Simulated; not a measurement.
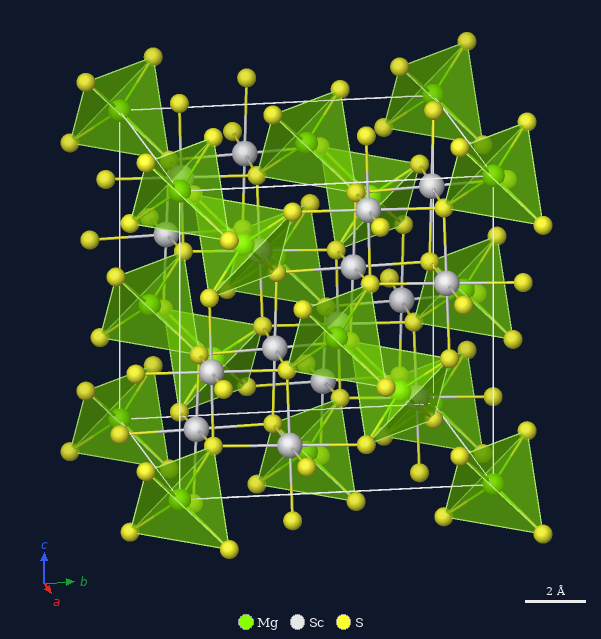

The image is a polyhedral drawing of a crystal, viewed slightly off an axis. The conventional unit cell is drawn as a box. Some atoms of the next cells are drawn as well.

The box has a = 10.67 Å, b = 10.67 Å, c = 10.67 Å, α = 90.00°, β = 90.00°, γ = 90.00°.

The composition is MgSc2S4.

### Which Bravais lattice does it have?

Face-centred cubic.

### Give the coordination environment of S.

Three Sc and one Mg (about 2.6 Å to Sc, 2.5 Å to Mg).

### What kind of network do the bonds form?

The bonds build a three-dimensional framework.

Starting structure: a structure listed in the Materials Project. Earlier steps of the study may have refined or changed the cell and positions. An electronic-structure calculation with the program was run on it.

The run behind this (14 atoms in its input) took 35 s of wall time on one thread of Arm Neoverse V2. The host was shared, and the program was a development build.
